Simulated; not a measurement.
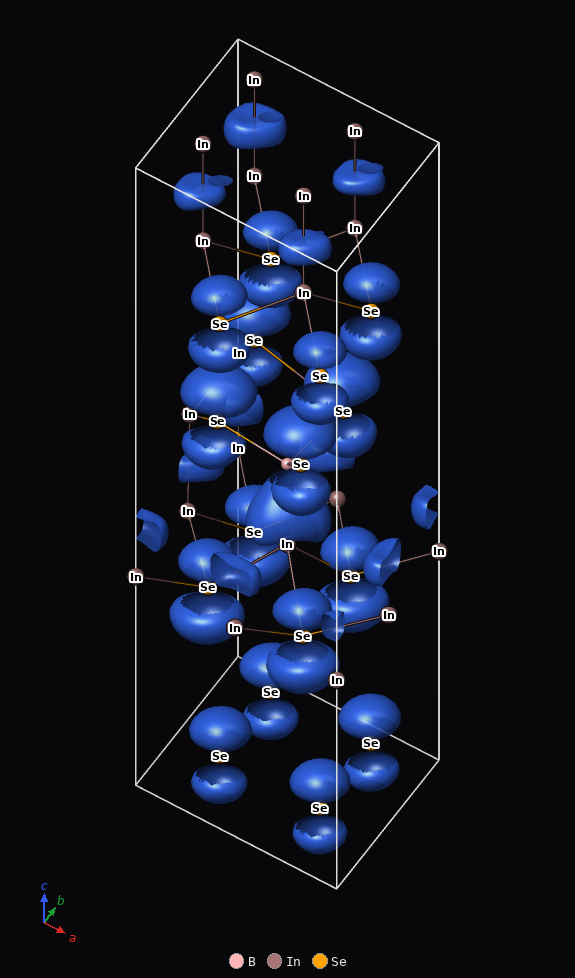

Figure. B on an indium site in InSe (32-site supercell, charge +1 at the neutral defect's positions). Change of density from the neutral defect, for each electron removed, positive where density is lost: blue surfaces at +0.003, none at −0.003 1/Å³, in the supercell (defect at the centre) seen at an oblique angle (the regions close to the nuclei are left out). Cores are masked to 0.7 Å (B), 0.9 Å (In) and 0.8 Å (Se).

Host space group P-6m2; k mesh 3×3×1, Gaussian smearing of 0.05 eV; spin-polarised; the charge is compensated by a uniform background, with no correction for the cell's size. The host cell comes from a database of computed structures, not from a measurement. Periodic copies of the defect are only 8.1 Å apart, so its states may overlap. The defect started at one place with small seeded moments; other sites and spin states weren't tried.

Theory: DFT PBE, scalar-relativistic, plane waves, PAW.

The plotted fields are those of the smooth pseudo-waves, so they aren't physical inside the PAW spheres.

Q: Where does the charge come from or go?

A: The map is the change of the whole density, so it holds the host's screening as well as the carrier: about 10 % of it stands above the even share that like atoms far from the site hold, and about 20 % lies on the five atoms within 2.4 Å of the site, out of 32.
- Shares are sums over atomic cells sized by the Bader volumes.
- Neither charge state keeps a moment in this calculation; in the one with an odd electron count both spins share partly filled bands, which isn't shown to be the ground state.
- The charged cell has no gap at its Fermi level and the moment changes by less than the charge: the charge is exchanged largely with partly filled bands or levels, so in this small cell it isn't a clean charge state of the defect, whatever the isolated defect does.

Time and hardware: 4 timed runs behind this (inputs of 32 atoms) needed 51 s to 17 min of wall time each, on 4 threads of Arm Neoverse N1. Launch command: `dft run input.yaml --threads 4 --pin off --max-ram 10240MiB --backend cpu --events-out ev --progress --plain --runs-dir out`. The machines were shared with other jobs. The program was a development build.
